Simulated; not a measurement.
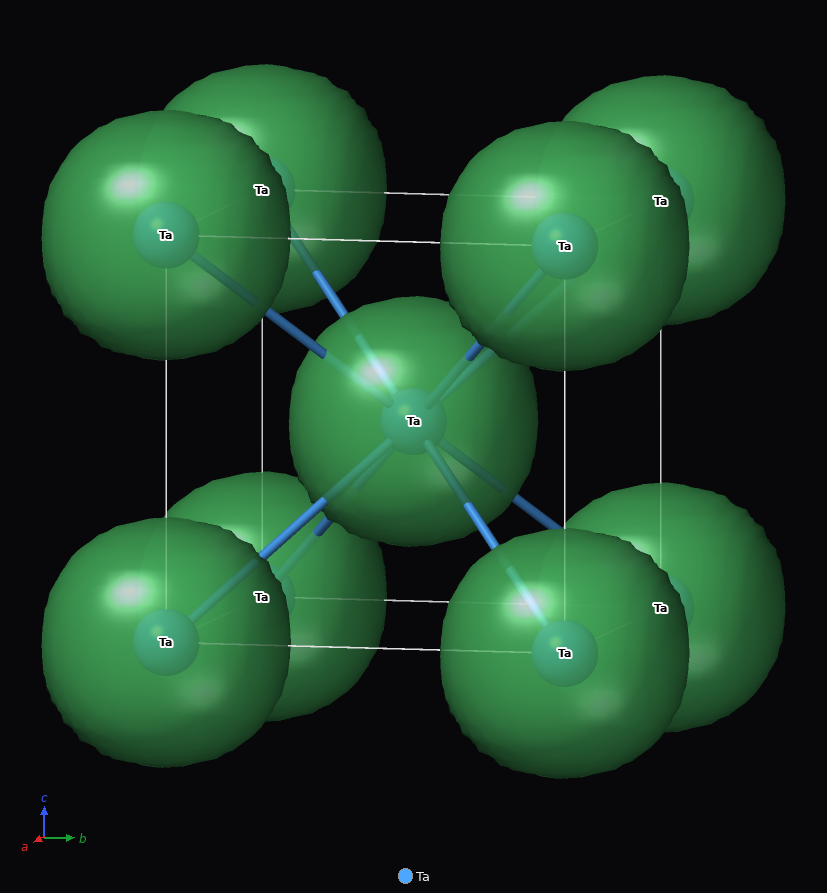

Figure 1: Ta. Isosurface of the valence electron density at 0.6 e/Å³ (green), seen slightly off an axis. Sticks mark near contacts.

Space group Im-3m; computed without spin polarisation.

Computed with DFT PBEsol, scalar-relativistic, plane waves, PAW.

```xyz
2
Lattice="3.2805 0.0000 0.0000 0.0000 3.2805 0.0000 0.0000 0.0000 3.2805" Properties=species:S:1:pos:R:3 pbc="T T T"
Ta    0.0000    0.0000    0.0000
Ta    1.6403    1.6403    1.6403
```

Q: Which contacts does the surface bridge?

A: At this value the density breaks into separate islands; it holds about 70 % of the electrons treated as valence (semicore included). It bridges none of the near contacts. It is pinched off along the sampled Ta–Ta (2.84 Å) contacts. On the grid the lowest density along these lines, outside the cores, is 0.31 e/Å³ (Ta–Ta, 2.84 Å).

A run of the PBEsol single point behind this needed 0.9 s (wall time) on one thread of Intel Xeon 6975P-C (Granite Rapids), with a peak memory of 0.35 GiB. The host was shared, so the time is rough. The program was a development build.
